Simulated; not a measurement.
Cell and atoms:

Space group C222_1 (No. 20). a = 4.928 Å, b = 8.817 Å, c = 8.202 Å, α = 90.00°, β = 90.00°, γ = 90.00°
```json
{"atom": "Si", "site": "8c", "symmetry": "1", "x": "0.0913", "y": "0.3362", "z": "0.5628"}
{"atom": "O", "site": "8c", "symmetry": "1", "x": "0.3398", "y": "0.2181", "z": "0.5489"}
{"atom": "O", "site": "4b", "symmetry": ".2.", "x": "0.0000", "y": "0.3458", "z": "0.7500"}
{"atom": "O", "site": "4a", "symmetry": "2..", "x": "0.8073", "y": "0.5000", "z": "0.0000"}
```

Q: Say what kind of structure these coordinates give.

A: The structure is one of SiO$_{2}$. Within 0.01 Å the space group is C222_1 (No. 20), base-centred orthorhombic. Cell content: 8 Si, 16 O, that is 8 formula units. The polyhedra are SiO4 tetrahedra; they share corners. The Si atoms are each bonded to four O in a tetrahedral arrangement at 1.60 to 1.61 Å. O bonds to two Si at 1.60 to 1.61 Å. The bonds build a three-dimensional framework.

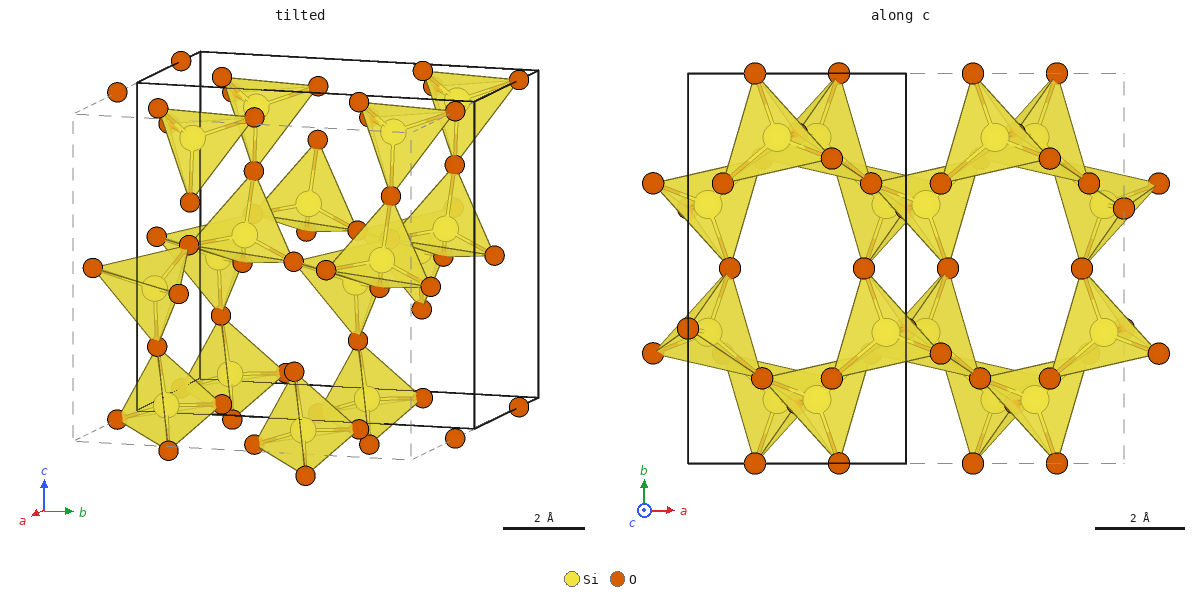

This polyhedral model is shown slightly off an axis and along the c axis. 2×1×1 cells are drawn; the solid outline is the drawn cell (a repeat of the simulation cell). Some atoms of the next cells are drawn as well. Colours: silicon yellow, oxygen orange.

It goes back to a structure listed in the Materials Project. The final geometry of a relaxation with the program, DFT r2SCAN, scalar-relativistic, plane waves, PAW is shown.

Timing: a run of the r2SCAN cell relaxation behind this (12 atoms in its input) took 10 min (wall time) on 2 threads of Intel Xeon Platinum 8488C (Sapphire Rapids), with a peak memory of 1.1 GiB. Command: `dft run input.yaml --threads 2 --pin off --max-ram 5120MiB --backend cpu --events-out ev --progress --plain --runs-dir out`. The host was shared, so the time is rough. The program was a development build.
